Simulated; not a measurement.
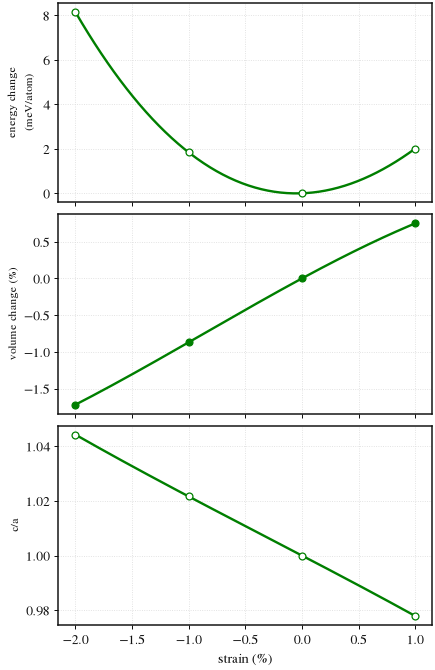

Method: energy, stress and cell of a relaxed crystal along a series of strains, atoms and what the cell freedom names relaxed within the symmetry; plane waves with PAW datasets, Γ-centred k mesh; energies extrapolated to zero smearing. Level: PBEsol, collinear spin.

- wave cutoff: 420 eV
- k mesh: 14×14×14
- occupations: Gaussian
- smearing width: 0.1 eV
- strain kind: biaxial in the ab plane
- cell freedom: length and tilt of c free

Cell as given: a = 3.528 Å, b = 3.528 Å, c = 3.528 Å, α = 90.00°, β = 90.00°, γ = 90.00°; 4 atoms.

Energy change, volume change and c/a against strain for TiCo₃, space group Pm-3m (No. 221).

The energy rises on both sides of the starting structure, which is therefore the lowest of these points. The energy change is 8.15 meV/atom at strain −2 % and 2.01 meV/atom at 1 %; the lowest computed point is at strain 0 % (0.00 meV/atom). The volume change rises from −1.72 % at strain −2 % to 0.75 % at 1 %. The c/a falls from 1.0442 at strain −2 % to 0.9779 at 1 %. The solid is metallic at every point.

Caveats: given cell holds a small stress on this mesh.

Wall time of the runs with 4 atoms in the input: PBEsol single point, 27 s; PBEsol cell relaxation (3 runs), 4.3 to 5.7 min each. They ran on one thread of Intel Xeon 6975P-C (Granite Rapids). Each time covers all that its run computed. The hosts were shared, and the program was a development build.
